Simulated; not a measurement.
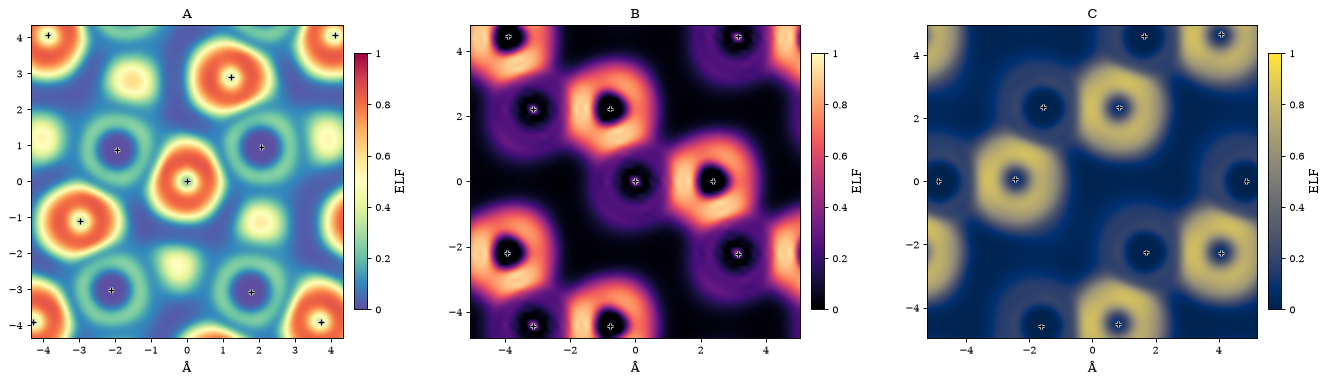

The electron localisation function of 3 systems, each on a plane through atoms (crosses mark nuclei in the plane).

Method: DFT PBEsol, scalar-relativistic, plane waves, PAW.

System 1: In₁₅SiO₂₄ (cell charge +1, with a compensating background) (cell with a defect), the (001) plane of the calculation cell. 

```yaml
crystal:
  lattice:
    - [-5.51244, -3.18261, 4.84570]
    - [5.51244, -3.18261, 4.84570]
    - [0.00000, 6.36521, 4.84570]
  atoms:
    - { symbol: Si, position: [0.65407, 0.65407, 0.65407] }
    - { symbol: In, position: [0.14220, 0.14511, 0.64167] }
    - { symbol: In, position: [0.14511, 0.64167, 0.14220] }
    - { symbol: In, position: [0.64167, 0.14220, 0.14511] }
    - { symbol: In, position: [0.86270, 0.86270, 0.86270] }
    - { symbol: In, position: [0.36508, 0.36508, 0.84948] }
    - { symbol: In, position: [0.36508, 0.84948, 0.36508] }
    - { symbol: In, position: [0.84948, 0.36508, 0.36508] }
    - { symbol: In, position: [0.35689, 0.35689, 0.35689] }
    - { symbol: In, position: [0.85484, 0.85109, 0.36014] }
    - { symbol: In, position: [0.85109, 0.36014, 0.85484] }
    - { symbol: In, position: [0.36014, 0.85484, 0.85109] }
    - { symbol: In, position: [0.14212, 0.14212, 0.14212] }
    - { symbol: In, position: [0.63703, 0.64394, 0.12880] }
    - { symbol: In, position: [0.64394, 0.12880, 0.63703] }
    - { symbol: In, position: [0.12880, 0.63703, 0.64394] }
    - { symbol: O, position: [0.60069, 0.24619, 0.39969] }
    - { symbol: O, position: [0.10652, 0.74847, 0.40127] }
    - { symbol: O, position: [0.09799, 0.25251, 0.89570] }
    - { symbol: O, position: [0.60913, 0.74364, 0.87582] }
    - { symbol: O, position: [0.24619, 0.39969, 0.60069] }
    - { symbol: O, position: [0.74364, 0.87582, 0.60913] }
    - { symbol: O, position: [0.74847, 0.40127, 0.10652] }
    - { symbol: O, position: [0.25251, 0.89570, 0.09799] }
    - { symbol: O, position: [0.39969, 0.60069, 0.24619] }
    - { symbol: O, position: [0.89570, 0.09799, 0.25251] }
    - { symbol: O, position: [0.87582, 0.60913, 0.74364] }
    - { symbol: O, position: [0.40127, 0.10652, 0.74847] }
    - { symbol: O, position: [0.44856, 0.73637, 0.60515] }
    - { symbol: O, position: [0.89141, 0.24298, 0.60398] }
    - { symbol: O, position: [0.89440, 0.74269, 0.10587] }
    - { symbol: O, position: [0.39861, 0.25516, 0.09694] }
    - { symbol: O, position: [0.60515, 0.44856, 0.73637] }
    - { symbol: O, position: [0.10587, 0.89440, 0.74269] }
    - { symbol: O, position: [0.09694, 0.39861, 0.25516] }
    - { symbol: O, position: [0.60398, 0.89141, 0.24298] }
    - { symbol: O, position: [0.73637, 0.60515, 0.44856] }
    - { symbol: O, position: [0.25516, 0.09694, 0.39861] }
    - { symbol: O, position: [0.24298, 0.60398, 0.89141] }
    - { symbol: O, position: [0.74269, 0.10587, 0.89440] }
```

System 2: Ga₁₅P₁₆ (cell with a defect), the (010) plane of the calculation cell. Spin-polarised.

```
Ga P
1.0
    -5.43845    5.43845   -5.43845
    -5.43845   -5.43845    5.43845
     5.43845    5.43845    5.43845
Ga P
15 16
Direct
  0.00358 0.49771 0.49997
  0.00336 0.24969 0.74791
  0.74963 0.74963 0.49997
  0.74389 0.49594 0.74613
  0.74968 0.24966 0.99997
  0.49773 0.00354 0.49997
  0.49586 0.74383 0.74613
  0.49606 0.49602 0.99421
  0.49767 0.24970 0.25381
  0.24975 0.00340 0.74791
  0.24965 0.74963 0.99997
  0.24975 0.49772 0.25379
  0.00180 0.00178 0.00575
  0.00175 0.75543 0.25203
  0.75547 0.00180 0.25201
  0.01190 0.01188 0.26215
  0.74952 0.24977 0.25107
  0.74949 0.00072 0.49992
  0.49861 0.49859 0.24866
  0.48718 0.24972 0.50000
  0.49866 0.99841 0.74887
  0.24974 0.74954 0.25108
  0.24972 0.48711 0.49993
  0.24970 0.24971 0.73785
  0.24976 0.00075 0.99980
  0.00076 0.74950 0.50000
  0.99843 0.49863 0.74885
  0.00081 0.24976 0.99983
  0.74990 0.74993 0.75127
  0.74994 0.50094 0.00011
  0.50094 0.74991 0.00014
```

System 3: Zn₁₆Se₁₅ (cell charge +2, with a compensating background) (cell with a defect), the (011̄) plane of the calculation cell. The program warned that a starting moment wasn't kept; spin-polarised, but the moments vanished.

**Match each panel to its system.**

Panel A is system 1, In₁₅SiO₂₄: the plane holds In and O. In–O (2.14 Å): the ELF peaks at about 0.85 in the valence shell of O, 0.6 Å from its nucleus, and is about 0.15 at the midpoint (no shared electron pair shows on this line). Panel B is system 2, Ga₁₅P₁₆: the plane holds Ga and P. Ga–P (2.37 Å): the ELF peaks at about 0.90 in the valence shell of P, 0.7 Å from its nucleus, and is about 0.75 at the midpoint. Panel C is system 3, Zn₁₆Se₁₅: the plane holds Zn and Se. Zn–Se (2.44 Å): the ELF is about 0.60 at the midpoint.

Run times: 3 timed runs behind this (PBEsol relaxation; inputs of 31 to 40 atoms) needed 24 s to 5.3 min of wall time each, on 8 threads of Arm Neoverse V1 or Arm Neoverse V2. Launch command: `dft run input.yaml --threads 8 --pin off --max-ram 16384MiB --backend cpu --events-out ev --progress --plain --runs-dir out`. The hosts were shared, so the times are rough. The program was a development build.
